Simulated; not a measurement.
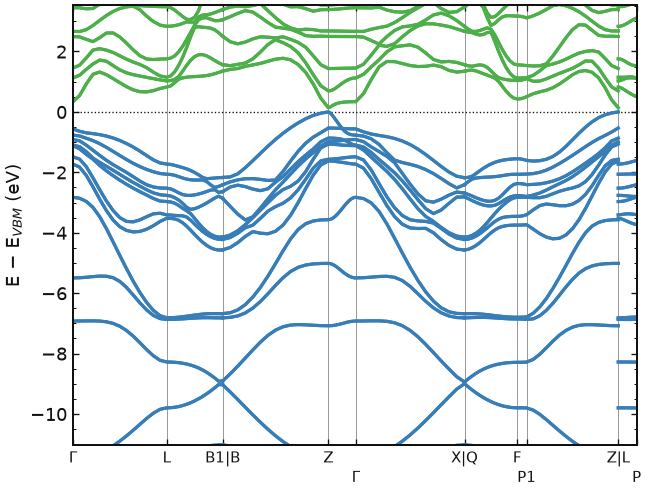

Band structure. Energies are counted from the top of the valence band.

Which of these calculations gave it?
A. Cu₃Sn, space group Fm-3m, 4 atoms in the primitive cell (cubic a = 6.166 Å); PBEsol+SOC
B. cubic perovskite-type KZnF₃, space group Pm-3m (No. 221), 5 atoms in the cell (cubic a = 4.050 Å); PBEsol
C. Ga, space group Cmce, 4 atoms in the primitive cell (a = 4.45 Å, b = 4.45 Å, c = 4.52 Å, α = 90.00°, β = 90.00°, γ = 118.89°); PBEsol
D. GaGeTe, space group R-3m (No. 166), 6 atoms in the primitive cell (a = 4.072 Å, c = 36.015 Å (hexagonal axes)); PBEsol+SOC

Answer. D. A semiconductor. The gap along this path is 0.14 eV and direct: both edges lie at Z. The top valence band spans 2.2 eV and the lowest conduction band 1.6 eV. The direct gaps are 2.11 eV at P, 0.14 eV at Z and 0.90 eV at Γ. A rhombohedral lattice: the path Γ–L–B1|B–Z–Γ–X|Q–F–P1–Z|L–P runs through the special points of its Brillouin zone.

Level of theory: PBEsol, built-in PAW, spin-orbit coupling, no magnetisation, 6×6×6 k mesh, 420 eV cutoff.

The PAW data sets were made with another functional. LDA, GGA and most meta-GGA functionals understate gaps. The cell is a database's computed one. In reduced coordinates of the cell that was run, L is (0.5, 0, 0), B1 is (0.5, 0.173, −0.173), B is (0.827, 0.5, 0.173), Z is (0.5, 0.5, 0.5), X is (0.337, 0, −0.337), Q is (0.663, 0.337, 0), F is (0.5, 0.5, 0), P1 is (0.663, 0.663, 0.173) and P is (0.827, 0.337, 0.337).

Wall-clock times: PBEsol band structure (2 runs, 4 to 5 atoms), 9.6 to 14 s each on 1 to 2 threads; PBEsol band structure with spin-orbit coupling (2 runs, 4 to 6 atoms), 71 s to 3.9 min each on 2 threads. They ran on various Arm Neoverse and Intel Xeon processors. Each time covers all that its run computed. The hosts were shared, so the times are rough. The program was a development build.
